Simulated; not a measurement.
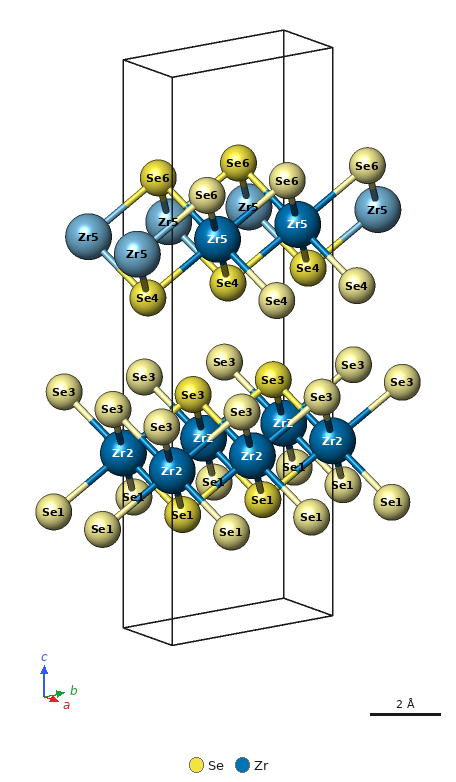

Figure 1. The structure as given in the input (ball-and-stick view of the 1 × 2 repeat of the cell, with the vacuum cut short, seen slightly off an axis; neighbours outside the cell are drawn fainter; atoms are numbered from 1 in the order of the input). An atom can appear more than once, as a periodic image. Near neighbours in the periodic cell (some may lie outside the picture): Se has 3 Zr at 2.69 Å; Zr has 6 Se at 2.69 Å.

# ZrSe2: geometry relaxation (part 1 of 2)

ZrSe2 (slab, 6 atoms in the cell), computed with DFT PBE+D3(BJ), scalar-relativistic, plane waves, PAW, PAW set soft_1, no spin polarisation.

The structure derives from an entry of the Crystallography Open Database. The input holds or restrains some coordinates. Forces given for the steps count only the free coordinates. Figures and captions count atoms from 1; the log counts them from 0 in places.

**Log**
```
Engine: dft, aarch64-unknown-linux-gnu
Pseudopotentials: kind: paw
Pseudopotential: Se, paw, valence charge 16, recommended cutoff 420 eV (normal), [file]
Pseudopotential: Zr, paw, valence charge 12, recommended cutoff 420 eV (normal), [file]
Functional definition: PBE
  parameter kappa = 0.804
  parameter beta = 0.06672455060314922
  exchange = pbe_x(kappa = kappa, mu = beta*pi^2/3)
  correlation = pbe_c(beta = beta)
Crystal: 6 atoms, lattice volume = 291.482 Å³
Basis set: ecut = 420 eV, 5719 PW (Γ), exchange–correlation on 54×54×320 points (8 copies of the dense FFT grid, shifted against one another)
Bands: 53, of which v1, the nominal top of the filled ones, is band 44 counted from 1 (43 counted from 0)
Symmetry: 2 space group operations
k-points: 25 of 81 (time reversal used)
Non-local potential: Se, projectors of the file, l = 0: 2, l = 1: 2, l = 2: 3, l = 3: 1
Non-local potential: Zr, projectors of the file, l = 0: 3, l = 1: 2, l = 2: 2, l = 3: 1
PAW form: soft (Blöchl's): semilocal exchange-correlation on the pseudo side does not see the compensation charge
PAW one-centre angular grid: Se, 590 points (default); XC on 64 Gauss nodes
PAW one-centre angular grid: Zr, 590 points (default); XC on 64 Gauss nodes
Initial density: superposition of atomic densities (neutral atoms: chi_scale 0, normalization atom)
Initial wavefunctions: pseudopotential atomic-orbital guess
Functional: x = pbe(κ = 0.804, μ = 0.2195149727645171), c = pbe(β = 0.06672455060314922)
SCF iter   1: F=—  HF=-30254.992038 eV  |F-HF|=—  |Δ(HF+E_count)|=         —  Δρ=2.72e-2  dr2=3.27e0  ethr=3.10e-3  p=-0.000 e·Å  D=-5.34e-6 V/Å  ΔV_dip=0.00 eV  dr2_dipole=2.26e-10  V_vac-E_F(+/−)=6.57/6.57 eV  ⟨swp⟩=7.2  Hψ=5001  notcnv=0  defer=3
efield: sawtooth ramp at fractional position 0.8686 (placed from the atoms, in the widest stretch of the axis that holds none; the zero of the levels goes with the place), width 0.0400; the density the first Hamiltonian is built on has a dipole p = -0.000 e·Å; the dipole correction subtracts the counter field D = -5.34e-6 V/Å, which shifts the + side's vacuum level by +0.00 eV against the − side's; the planar-averaged density in the ramp window peaks in size at 8.0e-6 e/Å³
preconditioner: auto → Resta (q_TF=auto, 2.235 Å⁻¹)  ε∞=3.3  [insulator: Δε(μ)=0.884 eV  Ē_g=8.190 eV  σ=0.050 eV  W_gap=1.00  n_scr=70 (ndim 8)  ℏωp=12.3 eV  f_vac=0.467  D(μ)=0.00/eV (n_scr^D=0)  ε∞_Penn≈3.3  vacuum switching on, ρ_ref=4.9e-3 e/Å³]
SCF iter   2: F=—  HF=-30254.193831 eV  |F-HF|=—  |Δ(HF+E_count)|=   7.98e-1  Δρ=1.20e-2  dr2=6.54e-1  ethr=3.10e-3  p=0.000 e·Å  D=6.96e-6 V/Å  ΔV_dip=-0.00 eV  dr2_dipole=5.30e-10  V_vac-E_F(+/−)=6.23/6.23 eV  ⟨swp⟩=3.0  Hψ=2129  notcnv=0  defer=71
SCF iter   3: F=—  HF=-30254.094731 eV  |F-HF|=—  |Δ(HF+E_count)|=   9.91e-2  Δρ=6.14e-3  dr2=1.25e-1  ethr=7.43e-4  p=0.000 e·Å  D=1.72e-5 V/Å  ΔV_dip=-0.00 eV  dr2_dipole=3.13e-9  V_vac-E_F(+/−)=5.71/5.71 eV  ⟨swp⟩=2.1  Hψ=1782  notcnv=0  defer=71
SCF iter   4: F=—  HF=-30254.086657 eV  |F-HF|=—  |Δ(HF+E_count)|=   8.07e-3  Δρ=1.71e-3  dr2=1.15e-2  ethr=1.42e-4  p=0.000 e·Å  D=9.38e-6 V/Å  ΔV_dip=-0.00 eV  dr2_dipole=2.26e-9  V_vac-E_F(+/−)=5.54/5.54 eV  ⟨swp⟩=2.4  Hψ=1821  notcnv=0  defer=71
SCF iter   5: F=—  HF=-30254.090506 eV  |F-HF|=—  |Δ(HF+E_count)|=   3.85e-3  Δρ=7.62e-4  dr2=1.66e-2  ethr=1.31e-5  p=0.000 e·Å  D=2.88e-5 V/Å  ΔV_dip=-0.00 eV  dr2_dipole=6.52e-8  V_vac-E_F(+/−)=5.38/5.38 eV  ⟨swp⟩=2.2  Hψ=1798  notcnv=0  defer=71
SCF iter   6: F=—  HF=-30254.089128 eV  |F-HF|=—  |Δ(HF+E_count)|=   1.38e-3  Δρ=2.70e-4  dr2=3.72e-4  ethr=1.31e-5  p=0.000 e·Å  D=7.01e-8 V/Å  ΔV_dip=-0.00 eV  dr2_dipole=5.98e-9  V_vac-E_F(+/−)=5.41/5.41 eV  ⟨swp⟩=2.0  Hψ=1477  notcnv=0  defer=71
SCF iter   7: F=—  HF=-30254.089268 eV  |F-HF|=—  |Δ(HF+E_count)|=   1.40e-4  Δρ=8.88e-5  dr2=6.63e-5  ethr=4.23e-7  p=0.000 e·Å  D=3.07e-5 V/Å  ΔV_dip=-0.00 eV  dr2_dipole=7.24e-8  V_vac-E_F(+/−)=5.38/5.38 eV  ⟨swp⟩=3.0  Hψ=1958  notcnv=0  defer=71
SCF iter   8: F=—  HF=-30254.089284 eV  |F-HF|=—  |Δ(HF+E_count)|=   1.60e-5  Δρ=3.78e-5  dr2=9.66e-6  ethr=7.54e-8  p=-0.000 e·Å  D=-2.32e-5 V/Å  ΔV_dip=0.00 eV  dr2_dipole=1.12e-7  V_vac-E_F(+/−)=5.38/5.38 eV  ⟨swp⟩=2.0  Hψ=2108  notcnv=0  defer=71
SCF iter   9: F=—  HF=-30254.089284 eV  |F-HF|=—  |Δ(HF+E_count)|=   5.76e-7  Δρ=9.22e-6  dr2=1.12e-6  ethr=1.10e-8  p=0.000 e·Å  D=7.78e-5 V/Å  ΔV_dip=-0.00 eV  dr2_dipole=6.69e-7  V_vac-E_F(+/−)=5.38/5.38 eV  ⟨swp⟩=2.0  Hψ=1651  notcnv=0  defer=71
SCF iter  10: F=—  HF=-30254.089284 eV  |F-HF|=—  |Δ(HF+E_count)|=   1.18e-7  Δρ=7.24e-6  dr2=1.01e-6  ethr=2.56e-10  p=-0.000 e·Å  D=-6.53e-5 V/Å  ΔV_dip=0.00 eV  dr2_dipole=6.52e-7  V_vac-E_F(+/−)=5.38/5.38 eV  ⟨swp⟩=18.9  Hψ=12104  notcnv=0
SCF iter  11: F=-30254.089284 eV  HF=-30254.089284 eV  |F-HF|=5.57e-8  |Δ(HF+E_count)|=   3.96e-8  Δρ=1.87e-6  dr2=5.15e-8  ethr=2.56e-10  p=-0.000 e·Å  D=-8.64e-6 V/Å  ΔV_dip=0.00 eV  dr2_dipole=2.59e-8  V_vac-E_F(+/−)=5.38/5.38 eV  ⟨swp⟩=9.0  Hψ=9352  notcnv=0
SCF 1 converged in 11 iterations: F = -30254.089284 eV  dr2 = 5.15e-8
  greatest PAW one-centre occupation: 1.000 electrons in one spin orbital (limit 2), on the Se atom at site 2 (counted from 0), in its partial waves of l = 2
relax step   1: F+E_penalty+E_count = -30254.08928390 eV  Δ(F+E_penalty+E_count) = +0.000e0 eV  max|allowed force component| = 2.213e-2 eV/Å  Δτ_max = 0.0000 Å  (11 SCF iters, dr2 threshold 2.25e-7 eV, accepted)
Initial density: handed on by an earlier stage of this run
Initial wavefunctions: those handed on with the density
iter 1 solved again at ethr=1.51e-5 eV; its pass at ethr=3.10e-3 eV (dr2=1.33e-2 eV) is discarded
SCF iter   1: F=—  HF=-30254.089764 eV  |F-HF|=—  |Δ(HF+E_count)|=         —  Δρ=2.20e-3  dr2=1.34e-2  ethr=1.51e-5  p=-0.000 e·Å  D=-4.09e-6 V/Å  ΔV_dip=0.00 eV  dr2_dipole=9.07e-4  V_vac-E_F(+/−)=5.38/5.38 eV  ⟨swp⟩=2.0  Hψ=3997  notcnv=0  defer=71
efield: sawtooth ramp at fractional position 0.8686 (handed on by an earlier solve), width 0.0400; the density the first Hamiltonian is built on has a dipole p = -0.000 e·Å; the dipole correction subtracts the counter field D = -4.09e-6 V/Å, which shifts the + side's vacuum level by +0.00 eV against the − side's; the planar-averaged density in the ramp window peaks in size at 1.4e-6 e/Å³
preconditioner: auto → Resta (q_TF=auto, 2.235 Å⁻¹)  ε∞=3.6  [insulator: Δε(μ)=0.328 eV  Ē_g=7.679 eV  σ=0.050 eV  W_gap=1.00  n_scr=70 (ndim 8)  ℏωp=12.3 eV  f_vac=0.482  D(μ)=0.00/eV (n_scr^D=0)  ε∞_Penn≈3.6  vacuum switching on, ρ_ref=4.3e-3 e/Å³]
SCF iter   2: F=—  HF=-30254.089091 eV  |F-HF|=—  |Δ(HF+E_count)|=   6.73e-4  Δρ=1.11e-3  dr2=4.58e-3  ethr=1.51e-5  p=-0.007 e·Å  D=-4.63e-3 V/Å  ΔV_dip=0.11 eV  dr2_dipole=9.81e-4  V_vac-E_F(+/−)=5.46/5.35 eV  ⟨swp⟩=2.0  Hψ=1466  notcnv=0  defer=71
SCF iter   3: F=—  HF=-30254.088971 eV  |F-HF|=—  |Δ(HF+E_count)|=   1.20e-4  Δρ=7.23e-4  dr2=2.55e-3  ethr=5.21e-6  p=0.001 e·Å  D=7.44e-4 V/Å  ΔV_dip=-0.02 eV  dr2_dipole=5.33e-4  V_vac-E_F(+/−)=5.37/5.39 eV  ⟨swp⟩=2.0  Hψ=1738  notcnv=0  defer=71
SCF iter   4: F=—  HF=-30254.088847 eV  |F-HF|=—  |Δ(HF+E_count)|=   1.24e-4  Δρ=1.33e-4  dr2=9.63e-5  ethr=2.89e-6  p=-0.002 e·Å  D=-1.04e-3 V/Å  ΔV_dip=0.02 eV  dr2_dipole=3.24e-5  V_vac-E_F(+/−)=5.39/5.37 eV  ⟨swp⟩=2.0  Hψ=1504  notcnv=0  defer=71
SCF iter   5: F=—  HF=-30254.088873 eV  |F-HF|=—  |Δ(HF+E_count)|=   2.63e-5  Δρ=7.74e-5  dr2=2.32e-5  ethr=1.09e-7  p=-0.001 e·Å  D=-3.16e-4 V/Å  ΔV_dip=0.01 eV  dr2_dipole=2.16e-6  V_vac-E_F(+/−)=5.38/5.38 eV  ⟨swp⟩=2.2  Hψ=1593  notcnv=0  defer=71
SCF iter   6: F=—  HF=-30254.088912 eV  |F-HF|=—  |Δ(HF+E_count)|=   3.85e-5  Δρ=3.07e-5  dr2=5.01e-6  ethr=2.64e-8  p=-0.001 e·Å  D=-3.39e-4 V/Å  ΔV_dip=0.01 eV  dr2_dipole=4.29e-8  V_vac-E_F(+/−)=5.38/5.37 eV  ⟨swp⟩=2.0  Hψ=1661  notcnv=0  defer=71
SCF iter   7: F=—  HF=-30254.088911 eV  |F-HF|=—  |Δ(HF+E_count)|=   3.25e-7  Δρ=7.86e-6  dr2=2.84e-7  ethr=5.69e-9  p=-0.000 e·Å  D=-2.63e-4 V/Å  ΔV_dip=0.01 eV  dr2_dipole=4.04e-10  V_vac-E_F(+/−)=5.38/5.37 eV  ⟨swp⟩=2.0  Hψ=1573  notcnv=0  defer=71
SCF iter   8: F=—  HF=-30254.088911 eV  |F-HF|=—  |Δ(HF+E_count)|=   1.11e-7  Δρ=3.25e-6  dr2=6.27e-8  ethr=3.23e-10  p=-0.000 e·Å  D=-2.34e-4 V/Å  ΔV_dip=0.01 eV  dr2_dipole=4.90e-10  V_vac-E_F(+/−)=5.38/5.37 eV  ⟨swp⟩=2.0  Hψ=2304  notcnv=0  defer=71
SCF iter   9: F=-30254.088911 eV  HF=-30254.088911 eV  |F-HF|=6.85e-9  |Δ(HF+E_count)|=   3.19e-8  Δρ=8.59e-7  dr2=4.11e-9  ethr=3.48e-11  p=-0.000 e·Å  D=-2.16e-4 V/Å  ΔV_dip=0.01 eV  dr2_dipole=1.10e-12  V_vac-E_F(+/−)=5.38/5.37 eV  ⟨swp⟩=16.7  Hψ=9924  notcnv=0
SCF 2 converged in 9 iterations: F = -30254.088911 eV  dr2 = 4.11e-9
relax step   2: F+E_penalty+E_count = -30254.08891145 eV  Δ(F+E_penalty+E_count) = +3.724e-4 eV  max|allowed force component| = 7.445e-2 eV/Å  Δτ_max = 0.0618 Å  (9 SCF iters, rejected (line search))
SCF iter   1: F=—  HF=-30254.089925 eV  |F-HF|=—  |Δ(HF+E_count)|=         —  Δρ=1.44e-3  dr2=5.83e-3  ethr=6.55e-5  p=-0.000 e·Å  D=-2.19e-4 V/Å  ΔV_dip=0.01 eV  dr2_dipole=3.78e-4  V_vac-E_F(+/−)=5.38/5.37 eV  ⟨swp⟩=3.1  Hψ=2392  notcnv=0  defer=71
efield: sawtooth ramp at fractional position 0.8686 (handed on by an earlier solve), width 0.0400; the density the first Hamiltonian is built on has a dipole p = -0.000 e·Å; the dipole correction subtracts the counter field D = -2.19e-4 V/Å, which shifts the + side's vacuum level by +0.01 eV against the − side's; the planar-averaged density in the ramp window peaks in size at 6.1e-6 e/Å³
preconditioner: auto → Resta (q_TF=auto, 2.235 Å⁻¹)  ε∞=3.6  [insulator: Δε(μ)=0.320 eV  Ē_g=7.673 eV  σ=0.050 eV  W_gap=1.00  n_scr=70 (ndim 8)  ℏωp=12.3 eV  f_vac=0.481  D(μ)=0.00/eV (n_scr^D=0)  ε∞_Penn≈3.6  vacuum switching on, ρ_ref=4.3e-3 e/Å³]
SCF iter   2: F=—  HF=-30254.089647 eV  |F-HF|=—  |Δ(HF+E_count)|=   2.78e-4  Δρ=7.25e-4  dr2=1.99e-3  ethr=6.63e-6  p=0.004 e·Å  D=2.77e-3 V/Å  ΔV_dip=-0.07 eV  dr2_dipole=4.17e-4  V_vac-E_F(+/−)=5.33/5.39 eV  ⟨swp⟩=2.0  Hψ=1659  notcnv=0  defer=71
SCF iter   3: F=—  HF=-30254.089591 eV  |F-HF|=—  |Δ(HF+E_count)|=   5.64e-5  Δρ=4.73e-4  dr2=1.09e-3  ethr=2.26e-6  p=-0.001 e·Å  D=-7.15e-4 V/Å  ΔV_dip=0.02 eV  dr2_dipole=2.40e-4  V_vac-E_F(+/−)=5.39/5.37 eV  ⟨swp⟩=2.0  Hψ=1729  notcnv=0  defer=71
SCF iter   4: F=—  HF=-30254.089537 eV  |F-HF|=—  |Δ(HF+E_count)|=   5.35e-5  Δρ=9.22e-5  dr2=5.51e-5  ethr=1.24e-6  p=0.001 e·Å  D=5.53e-4 V/Å  ΔV_dip=-0.01 eV  dr2_dipole=2.04e-5  V_vac-E_F(+/−)=5.37/5.38 eV  ⟨swp⟩=2.0  Hψ=1514  notcnv=0  defer=71
SCF iter   5: F=—  HF=-30254.089531 eV  |F-HF|=—  |Δ(HF+E_count)|=   6.57e-6  Δρ=5.37e-5  dr2=9.54e-6  ethr=6.26e-8  p=0.000 e·Å  D=3.20e-5 V/Å  ΔV_dip=-0.00 eV  dr2_dipole=8.79e-7  V_vac-E_F(+/−)=5.38/5.38 eV  ⟨swp⟩=2.1  Hψ=1565  notcnv=0  defer=71
SCF iter   6: F=—  HF=-30254.089570 eV  |F-HF|=—  |Δ(HF+E_count)|=   3.94e-5  Δρ=2.07e-5  dr2=2.54e-6  ethr=1.08e-8  p=0.000 e·Å  D=6.10e-5 V/Å  ΔV_dip=-0.00 eV  dr2_dipole=7.86e-8  V_vac-E_F(+/−)=5.38/5.38 eV  ⟨swp⟩=2.2  Hψ=1653  notcnv=0  defer=71
SCF iter   7: F=—  HF=-30254.089570 eV  |F-HF|=—  |Δ(HF+E_count)|=   1.50e-7  Δρ=5.47e-6  dr2=1.14e-7  ethr=2.89e-9  p=0.000 e·Å  D=7.08e-6 V/Å  ΔV_dip=-0.00 eV  dr2_dipole=9.13e-10  V_vac-E_F(+/−)=5.38/5.38 eV  ⟨swp⟩=2.0  Hψ=1564  notcnv=0  defer=71
SCF iter   8: F=-30254.089570 eV  HF=-30254.089570 eV  |F-HF|=1.30e-8  |Δ(HF+E_count)|=   6.12e-8  Δρ=2.23e-6  dr2=2.85e-8  ethr=3.48e-11  p=-0.000 e·Å  D=-1.56e-5 V/Å  ΔV_dip=0.00 eV  dr2_dipole=3.91e-10  V_vac-E_F(+/−)=5.38/5.38 eV  ⟨swp⟩=17.0  Hψ=10315  notcnv=0
SCF 3 converged in 8 iterations: F = -30254.089570 eV  dr2 = 2.85e-8
relax step   3: F+E_penalty+E_count = -30254.08957000 eV  Δ(F+E_penalty+E_count) = -2.861e-4 eV  max|allowed force component| = 4.255e-3 eV/Å  Δτ_max = 0.0208 Å  (8 SCF iters, dr2 threshold 3.06e-8 eV, accepted)
SCF iter   1: F=—  HF=-30254.089611 eV  |F-HF|=—  |Δ(HF+E_count)|=         —  Δρ=4.78e-4  dr2=6.05e-4  ethr=7.14e-6  p=-0.000 e·Å  D=-1.47e-5 V/Å  ΔV_dip=0.00 eV  dr2_dipole=4.85e-5  V_vac-E_F(+/−)=5.38/5.38 eV  ⟨swp⟩=2.0  Hψ=2271  notcnv=0  defer=71
efield: sawtooth ramp at fractional position 0.8686 (handed on by an earlier solve), width 0.0400; the density the first Hamiltonian is built on has a dipole p = -0.000 e·Å; the dipole correction subtracts the counter field D = -1.47e-5 V/Å, which shifts the + side's vacuum level by +0.00 eV against the − side's; the planar-averaged density in the ramp window peaks in size at 4.9e-6 e/Å³
preconditioner: auto → Resta (q_TF=auto, 2.235 Å⁻¹)  ε∞=3.6  [insulator: Δε(μ)=0.318 eV  Ē_g=7.669 eV  σ=0.050 eV  W_gap=1.00  n_scr=70 (ndim 8)  ℏωp=12.3 eV  f_vac=0.481  D(μ)=0.00/eV (n_scr^D=0)  ε∞_Penn≈3.6  vacuum switching on, ρ_ref=4.3e-3 e/Å³]
SCF iter   2: F=—  HF=-30254.089586 eV  |F-HF|=—  |Δ(HF+E_count)|=   2.49e-5  Δρ=2.41e-4  dr2=2.09e-4  ethr=6.88e-7  p=-0.002 e·Å  D=-1.09e-3 V/Å  ΔV_dip=0.03 eV  dr2_dipole=5.54e-5  V_vac-E_F(+/−)=5.40/5.37 eV  ⟨swp⟩=2.0  Hψ=1639  notcnv=0  defer=71
SCF iter   3: F=—  HF=-30254.089580 eV  |F-HF|=—  |Δ(HF+E_count)|=   6.47e-6  Δρ=1.58e-4  dr2=1.25e-4  ethr=2.38e-7  p=0.000 e·Å  D=2.03e-4 V/Å  ΔV_dip=-0.00 eV  dr2_dipole=3.18e-5  V_vac-E_F(+/−)=5.38/5.38 eV  ⟨swp⟩=2.0  Hψ=1766  notcnv=0  defer=71
SCF iter   4: F=—  HF=-30254.089573 eV  |F-HF|=—  |Δ(HF+E_count)|=   7.12e-6  Δρ=2.92e-5  dr2=5.11e-6  ethr=1.42e-7  p=-0.000 e·Å  D=-2.10e-4 V/Å  ΔV_dip=0.01 eV  dr2_dipole=1.54e-6  V_vac-E_F(+/−)=5.38/5.38 eV  ⟨swp⟩=2.0  Hψ=1508  notcnv=0  defer=71
SCF iter   5: F=—  HF=-30254.089618 eV  |F-HF|=—  |Δ(HF+E_count)|=   4.50e-5  Δρ=1.71e-5  dr2=1.02e-6  ethr=5.81e-9  p=-0.000 e·Å  D=-6.25e-5 V/Å  ΔV_dip=0.00 eV  dr2_dipole=6.33e-8  V_vac-E_F(+/−)=5.38/5.38 eV  ⟨swp⟩=2.1  Hψ=1566  notcnv=0  defer=71
SCF iter   6: F=—  HF=-30254.089618 eV  |F-HF|=—  |Δ(HF+E_count)|=   7.64e-8  Δρ=6.35e-6  dr2=2.31e-7  ethr=1.16e-9  p=-0.000 e·Å  D=-6.22e-5 V/Å  ΔV_dip=0.00 eV  dr2_dipole=7.50e-10  V_vac-E_F(+/−)=5.38/5.38 eV  ⟨swp⟩=2.1  Hψ=1648  notcnv=0  defer=71
SCF iter   7: F=—  HF=-30254.089618 eV  |F-HF|=—  |Δ(HF+E_count)|=   4.63e-9  Δρ=1.71e-6  dr2=1.43e-8  ethr=2.62e-10  p=-0.000 e·Å  D=-4.77e-5 V/Å  ΔV_dip=0.00 eV  dr2_dipole=8.25e-11  V_vac-E_F(+/−)=5.38/5.38 eV  ⟨swp⟩=2.0  Hψ=1574  notcnv=0  defer=71
SCF iter   8: F=-30254.089618 eV  HF=-30254.089618 eV  |F-HF|=3.14e-9  |Δ(HF+E_count)|=   1.12e-8  Δρ=6.61e-7  dr2=2.42e-9  ethr=1.02e-11  p=-0.000 e·Å  D=-4.03e-5 V/Å  ΔV_dip=0.00 eV  dr2_dipole=6.78e-11  V_vac-E_F(+/−)=5.38/5.38 eV  ⟨swp⟩=14.4  Hψ=8866  notcnv=0
SCF 4 converged in 8 iterations: F = -30254.089618 eV  dr2 = 2.42e-9
relax step   4: F+E_penalty+E_count = -30254.08961789 eV  Δ(F+E_penalty+E_count) = -4.790e-5 eV  max|allowed force component| = 3.376e-3 eV/Å  Δτ_max = 0.0127 Å  (8 SCF iters, accepted)
SCF iter   1: F=—  HF=-30254.089572 eV  |F-HF|=—  |Δ(HF+E_count)|=         —  Δρ=6.18e-5  dr2=9.77e-6  ethr=1.13e-7  p=-0.000 e·Å  D=-4.02e-5 V/Å  ΔV_dip=0.00 eV  dr2_dipole=7.54e-7  V_vac-E_F(+/−)=5.38/5.38 eV  ⟨swp⟩=2.0  Hψ=2120  notcnv=0  defer=2
efield: sawtooth ramp at fractional position 0.8686 (handed on by an earlier solve), width 0.0400; the density the first Hamiltonian is built on has a dipole p = -0.000 e·Å; the dipole correction subtracts the counter field D = -4.02e-5 V/Å, which shifts the + side's vacuum level by +0.00 eV against the − side's; the planar-averaged density in the ramp window peaks in size at 4.7e-6 e/Å³
preconditioner: auto → Resta (q_TF=auto, 2.235 Å⁻¹)  ε∞=3.6  [insulator: Δε(μ)=0.317 eV  Ē_g=7.668 eV  σ=0.050 eV  W_gap=1.00  n_scr=70 (ndim 8)  ℏωp=12.3 eV  f_vac=0.481  D(μ)=0.00/eV (n_scr^D=0)  ε∞_Penn≈3.6  vacuum switching on, ρ_ref=4.3e-3 e/Å³]
SCF iter   2: F=—  HF=-30254.089582 eV  |F-HF|=—  |Δ(HF+E_count)|=   1.03e-5  Δρ=3.13e-5  dr2=3.23e-6  ethr=1.11e-8  p=-0.000 e·Å  D=-1.72e-4 V/Å  ΔV_dip=0.00 eV  dr2_dipole=1.01e-6  V_vac-E_F(+/−)=5.38/5.38 eV  ⟨swp⟩=1.9  Hψ=1629  notcnv=0  defer=2
SCF iter   3: F=—  HF=-30254.089620 eV  |F-HF|=—  |Δ(HF+E_count)|=   3.81e-5  Δρ=2.02e-5  dr2=2.21e-6  ethr=3.68e-9  p=0.000 e·Å  D=1.10e-5 V/Å  ΔV_dip=-0.00 eV  dr2_dipole=6.58e-7  V_vac-E_F(+/−)=5.38/5.38 eV  ⟨swp⟩=2.0  Hψ=1769  notcnv=0  defer=2
SCF iter   4: F=—  HF=-30254.089620 eV  |F-HF|=—  |Δ(HF+E_count)|=   1.41e-7  Δρ=3.82e-6  dr2=7.69e-8  ethr=2.51e-9  p=-0.000 e·Å  D=-4.49e-5 V/Å  ΔV_dip=0.00 eV  dr2_dipole=2.22e-8  V_vac-E_F(+/−)=5.38/5.38 eV  ⟨swp⟩=2.0  Hψ=1497  notcnv=0  defer=2
SCF iter   5: F=—  HF=-30254.089620 eV  |F-HF|=—  |Δ(HF+E_count)|=   2.00e-9  Δρ=2.19e-6  dr2=1.80e-8  ethr=8.73e-11  p=-0.000 e·Å  D=-2.59e-5 V/Å  ΔV_dip=0.00 eV  dr2_dipole=7.70e-10  V_vac-E_F(+/−)=5.38/5.38 eV  ⟨swp⟩=2.2  Hψ=1601  notcnv=0  defer=2
SCF iter   6: F=-30254.089620 eV  HF=-30254.089620 eV  |F-HF|=2.69e-9  |Δ(HF+E_count)|=   5.34e-9  Δρ=9.55e-7  dr2=6.47e-9  ethr=1.02e-11  p=-0.000 e·Å  D=-2.57e-5 V/Å  ΔV_dip=0.00 eV  dr2_dipole=9.74e-11  V_vac-E_F(+/−)=5.38/5.38 eV  ⟨swp⟩=12.0  Hψ=8327  notcnv=0
SCF 5 converged in 6 iterations: F = -30254.089620 eV  dr2 = 6.47e-9
relax step   5: F+E_penalty+E_count = -30254.08961983 eV  Δ(F+E_penalty+E_count) = -1.932e-6 eV  max|allowed force component| = 1.523e-3 eV/Å  Δτ_max = 0.0017 Å  (6 SCF iters, accepted)
```

Timing: the PBE+D3(BJ) relaxation behind this (6 atoms in its input) needed 3.7 min on one thread of Arm Neoverse V1, with a peak memory of 0.62 GiB. Command: `dft run input.yaml --threads 1 --pin off --max-ram 3072MiB --backend cpu --events-out ev --progress --plain --runs-dir out`. The host was shared, so the time is rough. The program was a development build.
